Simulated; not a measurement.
System: In2Se3.

```
In Se
1.0
    -5.96151   -3.44403    0.00000
     1.98931   -3.44403    0.00000
     0.01644    0.02833    9.66680
In Se
4 6
Direct
  0.83315 0.50102 0.18963
  0.33315 0.00102 0.18963
  0.66583 0.00000 0.81037
  0.16583 0.50000 0.81037
  0.83180 0.49938 0.67635
  0.33180 0.99938 0.67635
  0.66718 0.00164 0.32365
  0.16718 0.50164 0.32365
  0.99949 0.00051 0.00000
  0.49949 0.50051 0.00000
```

Space group P-1; a cell that goes back to a database of computed crystals (as listed there, or changed since), not necessarily the ambient phase.

The calculation used Kohn-Sham DFT of a periodic cell, PBEsol, built-in PAW.

What can the converged valence pseudo-density and electron localisation function tell about the bonding?

In–Se (2.64 Å): the density is about 0.41 e/Å³ at the midpoint; the ELF is about 0.50 at the midpoint.
In–Se (2.93 Å): the density is about 0.23 e/Å³ at the midpoint; the ELF is about 0.40 at the midpoint and 0.15 at its lowest between the atoms.

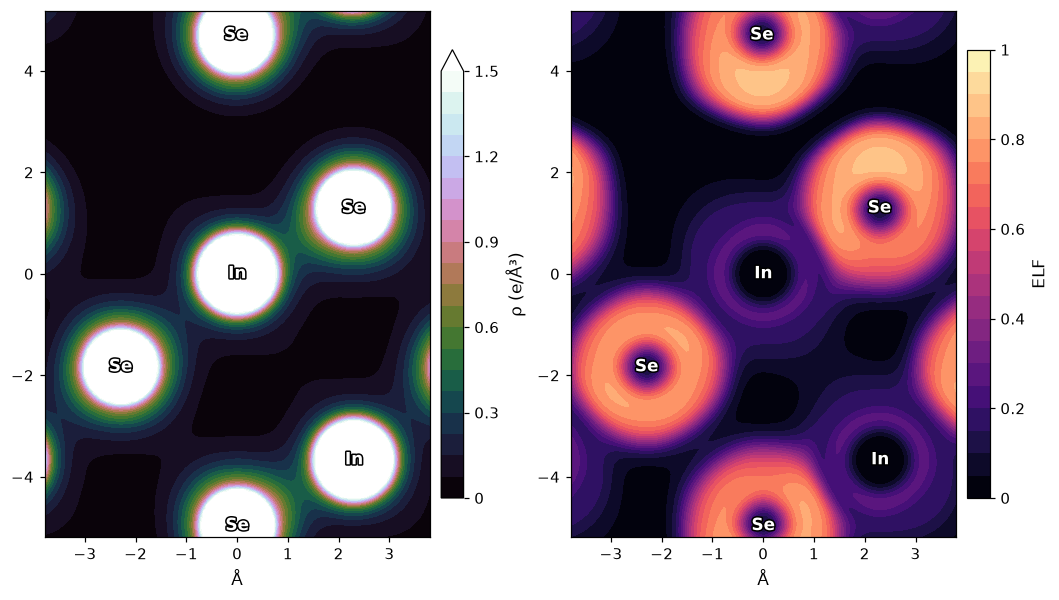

Computed valence pseudo-density and electron localisation function on the (010) plane of the standardised cell, in this order. 

The density is the valence pseudo-density of a PAW calculation; it isn't the true density close to the nuclei.

Run time: the PBEsol single point behind this (5 atoms in its input) took 18 s of wall time on 2 threads of Arm Neoverse V2, with a peak memory of 0.6 GiB. Launch command: `dft run input.yaml --threads 2 --pin off --max-ram 5632MiB --backend cpu --events-out ev --progress --plain --runs-dir out`. The host was shared with other jobs. The program was a development build.
